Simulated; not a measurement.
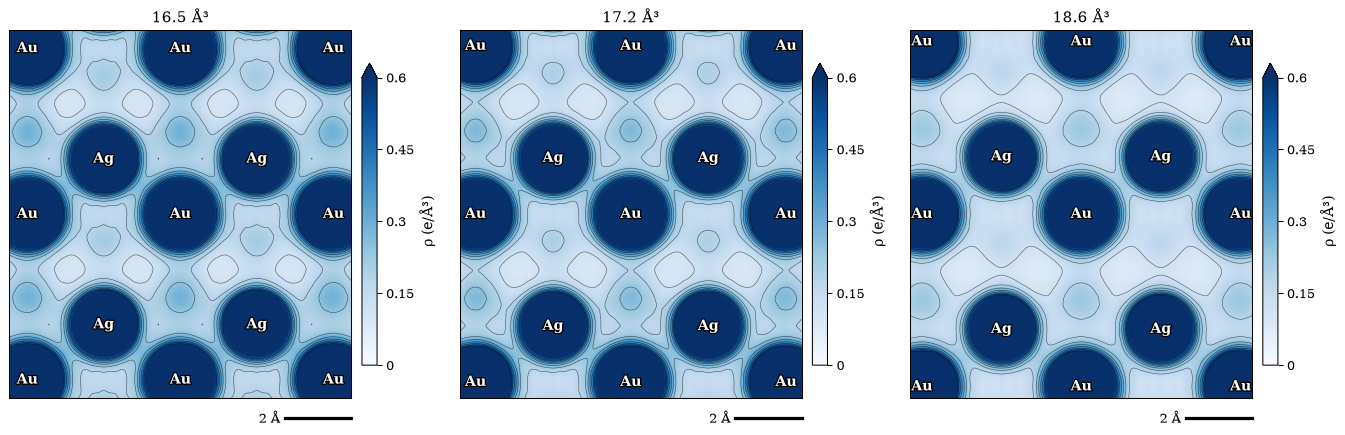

AgAu. The valence electron density of cells scaled evenly to different volumes (given per atom above each panel), on the (110) plane of each (indices in the axes of the cell below), at one length scale and on one colour scale.

A structure from a database of computed crystals, not necessarily the ambient phase.

Level of theory: Kohn-Sham DFT of a periodic cell, r2SCAN, built-in PAW.

The largest cell:

```
Au Ag
1.0
     2.99273    0.00000    0.00000
    -1.49637    2.59178    0.00000
     0.00000    0.00000    4.78902
Au Ag
1 1
Cartesian
  1.4964 0.8639 0.0000
  0.0000 0.0000 2.3945
```

| volume (Å³/atom) | Ag–Au contact in the plane (Å) | ρ at its midpoint (e/Å³) | pressure (GPa) | 
| --- | --- | --- | --- |
| 16.47 | 2.837 | 0.270 | 8.7 | 
| 17.17 | 2.877 | 0.250 | 2.3 | 
| 18.22 | 2.934 | ? | ? | 
| 18.57 | 2.953 | 0.217 | −6.4 | 

Question: What values belong in the row with question marks?

Answer: Over the known rows ln ρ falls by 1.88 per Å of Ag–Au distance (a least-squares line), which gives 0.225 e/Å³ at 2.934 Å; the calculation gives 0.225 e/Å³. For the pressure, a straight line in volume between the neighbouring rows gives −4.2 GPa; the calculation gives −4.6, lower because pressure rises ever faster on compression.

Timing: 4 timed runs behind this (r2SCAN single point; inputs of 2 atoms) took 7.6 to 9.5 s of wall time each, on one thread of Intel Xeon at 2.3 GHz. Launch command: `dft run input.yaml --threads 1 --pin off --max-ram 3584MiB --backend cpu --events-out ev --progress --plain --runs-dir out`. The hosts were shared, and the program was a development build.
